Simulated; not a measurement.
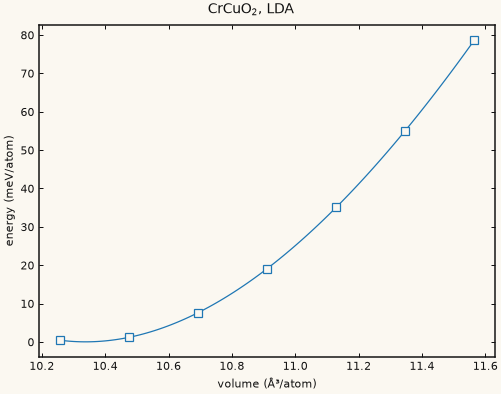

The figure shows the energy against volume for CrCuO₂, space group R-3m (No. 166).

Structure:
```
Cu Cr O
1.0
     1.48670    0.85835    5.70000
    -1.48670    0.85835    5.70000
     0.00000   -1.71669    5.70000
Cu Cr O
1 1 2
Direct
  0.00000 0.00000 0.00000
  0.50000 0.50000 0.50000
  0.89208 0.89208 0.89208
  0.10792 0.10792 0.10792
```

Computed with an electronic-structure code: plane-wave DFT, collinear spins; energies at scaled volumes of the given cell, shape and fractions fixed, counted from the fit's minimum, third-order Birch-Murnaghan fit. Level: LDA, collinear spin.

```
       setting        value
        k mesh     10×10×10
   occupations  Fermi–Dirac
smearing width      0.05 eV
    potentials   built-in PAW
   wave cutoff       420 eV
density cutoff      1680 eV
```

This calculation gives: equilibrium volume 10.34 Å³/atom and bulk modulus 212 GPa.

Now the level changes from LDA to PBE. Predict the effect.

The equilibrium volume rises from 10.34 to 11.16 Å³/atom (+7.9 %) and the bulk modulus falls from 212 to 172 GPa (−19 %). As usual, the local density approximation binds more tightly than this gradient-corrected functional.

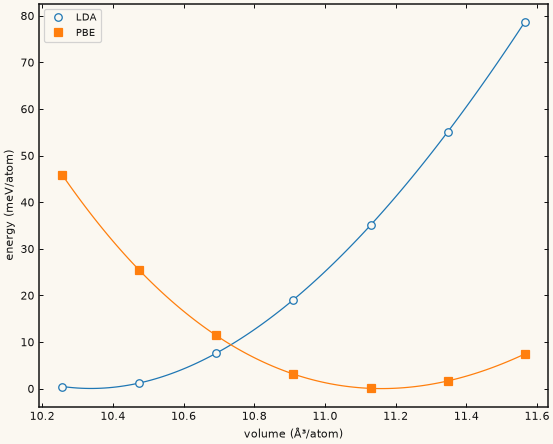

The two results together.

For both, limits of the calculation: the atomic fractions, and in a volume scan the shape, are frozen while scaling, which makes layered, chain and framework solids too stiff.

V0 and the bulk modulus come from third-order Birch–Murnaghan fits.

Wall times with 4 atoms in the input: LDA single point (7 runs), 12 to 16 s each; PBE single point (7 runs), 13 to 18 s each; LDA equation of state, 97 s; PBE equation of state, 1.8 min. They ran on one thread of Intel Xeon at 2.3 GHz. Each time covers all that its run computed. The hosts were shared, and the program was a development build.
